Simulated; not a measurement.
# TiSi2: one change and its effect

System: TiSi2 (Fddd, 6 atoms in the cell).
Method of run A: Kohn-Sham DFT of a periodic cell, BLYP with D4, built-in PAW, no spin polarisation.

The structure derives from a Materials Project entry. Text and figures count atoms from 1; the logs count them from 0 in places.

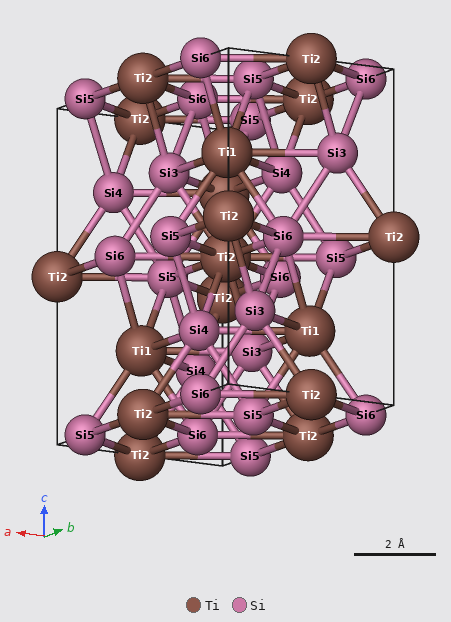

The starting structure (ball-and-stick view of the cell 4 times as large as that of the calculation, set on its symmetry axes, seen at an oblique angle; atoms are numbered from 1 in the order of the input). An atom can appear more than once, as a periodic image.

The input, run A:
```yaml
crystal:
  lattice:
    - [0.0, 4.1175163063, 4.2628978354]
    - [2.3895119538, 0.0, 4.2628978354]
    - [2.3895119538, 4.1175163063, 0.0]
  atoms:
    - { symbol: Ti, position: [0.75, 0.75, 0.75] }
    - { symbol: Ti, position: [0.5, 0.5, 0.5] }
    - { symbol: Si, position: [0.41256561, 0.08743439, 0.41256561] }
    - { symbol: Si, position: [0.08743439, 0.41256561, 0.08743439] }
    - { symbol: Si, position: [0.16256561, 0.83743439, 0.16256561] }
    - { symbol: Si, position: [0.83743439, 0.16256561, 0.83743439] }
hamiltonian:
  xc: blyp
  pseudopotentials: { kind: paw }
  dispersion: d4
kpoints:
  mp_grid: { grid: [7, 7, 7] }
scf:
  occupations: { method: fermi_dirac, width: 0.05 }
output:
  forces: true
  stress: true
  eigenvalues: true
relax:
  f_tol: 0.01
  max_steps: 40
  cell: { stress_tol: 0.05 }
```

Command:
```bash
dft run input.yaml --threads 2 --pin off --max-ram 5632MiB --backend cpu --events-out ev --progress --plain --runs-dir out
```

Hardware: 2 threads of Arm Neoverse V2, 24 GiB of memory available, shared host.

Output, shortened to warnings, some set-up lines, iterations and results (run A):
```
Basis set: ecut = 420 eV, 1617 PW (Γ), exchange–correlation on 80×72×64 points (8 copies of the dense FFT grid, shifted against one another)
Symmetry: 8 space group operations
k-points: 64 of 343
Initial density: superposition of atomic densities (neutral atoms: chi_scale 0, normalization atom), corrected by the library's trained network
[...]
SCF iter   1: F=—  HF=-7575.505534 eV  |F-HF|=—  |Δ(HF+E_count)|=         —  Δρ=1.32e-2  dr2=1.70e-1  ethr=1.77e-3  ⟨swp⟩=6.2  Hψ=8308  notcnv=0  defer=3
SCF iter   2: F=—  HF=-7575.475291 eV  |F-HF|=—  |Δ(HF+E_count)|=   3.02e-2  Δρ=5.79e-3  dr2=3.00e-2  ethr=4.26e-4  ⟨swp⟩=2.1  Hψ=2573  notcnv=0  defer=14
SCF iter   3: F=—  HF=-7575.469102 eV  |F-HF|=—  |Δ(HF+E_count)|=   6.19e-3  Δρ=2.18e-3  dr2=4.27e-3  ethr=7.51e-5  ⟨swp⟩=3.0  Hψ=2749  notcnv=0  defer=14
SCF iter   4: F=—  HF=-7575.468237 eV  |F-HF|=—  |Δ(HF+E_count)|=   8.65e-4  Δρ=2.71e-4  dr2=6.24e-5  ethr=1.07e-5  ⟨swp⟩=2.0  Hψ=2424  notcnv=0  defer=14
SCF iter   5: F=—  HF=-7575.468242 eV  |F-HF|=—  |Δ(HF+E_count)|=   4.46e-6  Δρ=4.60e-5  dr2=2.13e-6  ethr=1.56e-7  ⟨swp⟩=2.0  Hψ=2439  notcnv=0  defer=14
[... 40 lines ...]
SCF iter   5: F=-7575.469470 eV  HF=-7575.469470 eV  |F-HF|=3.64e-12  |Δ(HF+E_count)|=  2.73e-12  Δρ=1.12e-8  dr2=1.04e-13  ethr=1.00e-12  ⟨swp⟩=1.0  Hψ=1664  notcnv=0
SCF iter   6: F=-7575.469470 eV  HF=-7575.469470 eV  |F-HF|=0.00e0  |Δ(HF+E_count)|=  3.64e-12  Δρ=2.38e-9  dr2=3.96e-15  ethr=1.00e-12  ⟨swp⟩=1.0  Hψ=1664  notcnv=0
SCF iter   7: F=-7575.469470 eV  HF=-7575.469470 eV  |F-HF|=0.00e0  |Δ(HF+E_count)|=  1.82e-12  Δρ=5.65e-10  dr2=2.07e-16  ethr=1.00e-12  ⟨swp⟩=1.0  Hψ=3631  notcnv=0
SCF 6 converged in 7 iterations: F = -7575.469470 eV  dr2 = 2.07e-16
relax step   6: F+E_penalty+E_count = -7575.46947018 eV  Δ(F+E_penalty+E_count) = -2.714e-5 eV  max|allowed force component| = 1.408e-4 eV/Å  Δτ_max = 0.0000 Å  P = +0.001 …
basis re-selected at this cell: Δ(F+E_penalty+E_count) = -2.714e-5 eV, ΔP = +0.001 GPa vs the last step (what re-selecting the basis moved, of the pressure what is left beyond the Pulay correction that the steps carried, after the strain that the cell walked since its last selection, with what the …
SCF converged after 7 iterations
Free energy (F): -7575.469470 eV
Harris-Foulkes:  -7575.469470 eV  (|F-HF|=0.00e0)
Internal energy: -7575.449308 eV  (E = F + TS)
E sigma→0 (E₀):  -7575.459389 eV
Entropy (-TS):   -0.020162 eV (-3.360 meV/atom)
Fermi energy:    13.066550 eV
--- Per-component energies (eV) ---
  E_band       = -195.241354
  E_kinetic    = 722.763659
  E_local      = -2038.734358  (includes V_loc(G=0)·N_el)
  E_nonlocal   = 123.548775
  E_hartree    = 889.744062
  E_xc         = -414.057419
  E_vxc        = -429.162769  (∫ρ·V_xc dr)
  E_paw        = -4183.148975  (= ΣΔE_a)
  E_vpaw       = -353.145028  (= ΣTr[D̂ρ^β])
  E_aug_tail   = 0.000244  (compensation charges beyond the density's cutoff)
  E_ewald      = -2671.105564
  E_disp       = -4.551391  (pairwise vdW)
  E_core_change = 0.091659  (= ΣΔE_core)
  E_smearing   = -0.020162  (= −TS)
  E_closure    = 0.000000  (closes the sum)
  Σ components = -7575.469470   (vs F -7575.469470, Δ=0.00e0)
--- Forces (eV/Å), atoms counted from 1 ---
  atom   1  Ti     0.00000000     0.00000000     0.00000000
  atom   2  Ti     0.00000000    -0.00000000     0.00000000
  atom   3  Si     0.00000000     0.00014077     0.00000000
  atom   4  Si     0.00000000    -0.00014077     0.00000000
  atom   5  Si     0.00000000     0.00014077     0.00000000
  atom   6  Si     0.00000000    -0.00014077     0.00000000
  max |Σ_I F_I| component: 0.00e0 eV/Å
--- Stress (GPa, compression-positive) ---
        0.005241       0.000000      -0.000000
        0.000000       0.001980       0.000000
       -0.000000       0.000000      -0.004583
  P = ⅓ Tr σ = 0.0009 GPa (0.009 kbar)
--- Relaxed structure (5 steps of the walk, 5 accepted, 1 SCFs on fresh bases) ---
  F+E_penalty+E_count = -7575.46947018 eV   max|allowed force component| = 1.408e-4 eV/Å   (the final SCF, on the basis selected at the relaxed cell)
  cell:  # Å, volume = 83.9337 Å³
    - [6.033573373407057e-20, 4.121016047873093, 4.254407810859451]
    - [2.3936616723034856, -2.5189190886582868e-33, 4.254407810859451]
[...]
```

Run B used a changed input.

The two runs side by side:

```csv
quantity,run A,run B
outcome,converged,converged
free energy per atom (eV),−1262.5782,−1263.0576
"energy per atom, smearing taken to zero (eV)",−1262.5766,−1263.0560
gap on the mesh (eV),0.00,0.00
pressure (GPa),0.00,−0.03
volume per atom (Å³),13.99,13.42
largest force (eV/Å),0.000,0.006
SCF iterations,38,31
irreducible k-points,64,64
wall time (shared host),26 s,20 s
```

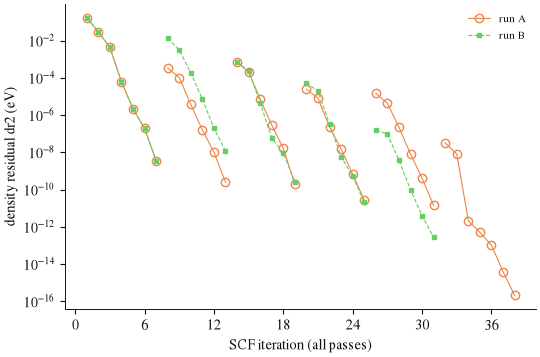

Convergence of the two runs: density residual dr2 against the SCF iteration. A break in a curve parts two SCF passes. Run A takes 38 iterations in all, and run B takes 31.

What was changed in the input?

The change (lines with − go, lines with + come):
```diff
-  dispersion: d4
+  dispersion: d3bj
```

The total energies belong to different models, so their difference says nothing on which is more stable or more accurate. The volume per atom goes from 13.99 to 13.42 Å³. The SCF takes 31 iterations over all geometry steps against 38.

Output, shortened to warnings, some set-up lines, iterations and results (run B):
```
Basis set: ecut = 420 eV, 1617 PW (Γ), exchange–correlation on 80×72×64 points (8 copies of the dense FFT grid, shifted against one another)
Symmetry: 8 space group operations
k-points: 64 of 343
Initial density: superposition of atomic densities (neutral atoms: chi_scale 0, normalization atom), corrected by the library's trained network
[...]
SCF iter   1: F=—  HF=-7578.320408 eV  |F-HF|=—  |Δ(HF+E_count)|=         —  Δρ=1.32e-2  dr2=1.70e-1  ethr=1.77e-3  ⟨swp⟩=6.2  Hψ=8308  notcnv=0  defer=3
SCF iter   2: F=—  HF=-7578.290164 eV  |F-HF|=—  |Δ(HF+E_count)|=   3.02e-2  Δρ=5.79e-3  dr2=3.00e-2  ethr=4.26e-4  ⟨swp⟩=2.1  Hψ=2573  notcnv=0  defer=14
SCF iter   3: F=—  HF=-7578.283976 eV  |F-HF|=—  |Δ(HF+E_count)|=   6.19e-3  Δρ=2.18e-3  dr2=4.27e-3  ethr=7.51e-5  ⟨swp⟩=3.0  Hψ=2749  notcnv=0  defer=14
SCF iter   4: F=—  HF=-7578.283111 eV  |F-HF|=—  |Δ(HF+E_count)|=   8.65e-4  Δρ=2.71e-4  dr2=6.24e-5  ethr=1.07e-5  ⟨swp⟩=2.0  Hψ=2424  notcnv=0  defer=14
SCF iter   5: F=—  HF=-7578.283115 eV  |F-HF|=—  |Δ(HF+E_count)|=   4.46e-6  Δρ=4.60e-5  dr2=2.13e-6  ethr=1.56e-7  ⟨swp⟩=2.0  Hψ=2439  notcnv=0  defer=14
[... 31 lines ...]
SCF iter   4: F=—  HF=-7578.345623 eV  |F-HF|=—  |Δ(HF+E_count)|=   1.38e-9  Δρ=6.26e-7  dr2=9.87e-11  ethr=9.35e-12  ⟨swp⟩=2.1  Hψ=2632  notcnv=0
SCF iter   5: F=-7578.345623 eV  HF=-7578.345623 eV  |F-HF|=1.46e-11  |Δ(HF+E_count)|=  7.28e-10  Δρ=1.06e-7  dr2=3.91e-12  ethr=1.00e-12  ⟨swp⟩=2.0  Hψ=2440  notcnv=0
SCF iter   6: F=-7578.345623 eV  HF=-7578.345623 eV  |F-HF|=1.82e-12  |Δ(HF+E_count)|=  1.46e-11  Δρ=1.88e-8  dr2=2.69e-13  ethr=1.00e-12  ⟨swp⟩=2.1  Hψ=4980  notcnv=0
SCF 5 converged in 6 iterations: F = -7578.345623 eV  dr2 = 2.69e-13
relax step   5: F+E_penalty+E_count = -7578.34562253 eV  Δ(F+E_penalty+E_count) = +8.815e-4 eV  max|allowed force component| = 6.383e-3 eV/Å  Δτ_max = 0.0000 Å  P = -0.029 …
basis re-selected at this cell: Δ(F+E_penalty+E_count) = +8.815e-4 eV, ΔP = -0.018 GPa vs the last step (what re-selecting the basis moved, of the pressure what is left beyond the Pulay correction that the steps carried, after the strain that the cell walked since its last selection, with what the …
SCF converged after 6 iterations
Free energy (F): -7578.345623 eV
Harris-Foulkes:  -7578.345623 eV  (|F-HF|=1.82e-12)
Internal energy: -7578.326491 eV  (E = F + TS)
E sigma→0 (E₀):  -7578.336057 eV
Entropy (-TS):   -0.019132 eV (-3.189 meV/atom)
Fermi energy:    13.690325 eV
--- Per-component energies (eV) ---
  E_band       = -170.321962
  E_kinetic    = 728.978580
  E_local      = -1991.866438  (includes V_loc(G=0)·N_el)
  E_nonlocal   = 124.335820
  E_hartree    = 877.179920
  E_xc         = -416.186856
  E_vxc        = -432.055841  (∫ρ·V_xc dr)
  E_paw        = -4183.887544  (= ΣΔE_a)
  E_vpaw       = -354.074150  (= ΣTr[D̂ρ^β])
  E_aug_tail   = 0.000243  (compensation charges beyond the density's cutoff)
  E_ewald      = -2709.281822
  E_disp       = -7.690053  (pairwise vdW)
  E_core_change = 0.091659  (= ΣΔE_core)
  E_smearing   = -0.019132  (= −TS)
  E_closure    = 0.000000  (closes the sum)
  Σ components = -7578.345623   (vs F -7578.345623, Δ=0.00e0)
--- Forces (eV/Å), atoms counted from 1 ---
  atom   1  Ti     0.00000000     0.00000000     0.00000000
  atom   2  Ti     0.00000000    -0.00000000     0.00000000
  atom   3  Si     0.00000000     0.00638304     0.00000000
  atom   4  Si     0.00000000    -0.00638304     0.00000000
  atom   5  Si     0.00000000     0.00638304     0.00000000
  atom   6  Si     0.00000000    -0.00638304     0.00000000
  max |Σ_I F_I| component: 0.00e0 eV/Å
--- Stress (GPa, compression-positive) ---
       -0.031959       0.000000      -0.000000
        0.000000      -0.026551       0.000000
       -0.000000       0.000000      -0.028429
  P = ⅓ Tr σ = -0.0290 GPa (-0.290 kbar)
--- Relaxed structure (4 steps of the walk, 4 accepted, 1 SCFs on fresh bases) ---
  F+E_penalty+E_count = -7578.34562253 eV   max|allowed force component| = 6.383e-3 eV/Å   (the final SCF, on the basis selected at the relaxed cell)
  cell:  # Å, volume = 80.4922 Å³
    - [5.9195188667611904e-18, 4.051742630398084, 4.209754345190336]
    - [2.3595271024239537, -6.3500261027598e-34, 4.209754345190336]
[...]
```

For both runs: Points of doubt noted for this run: forces on files of another functional.
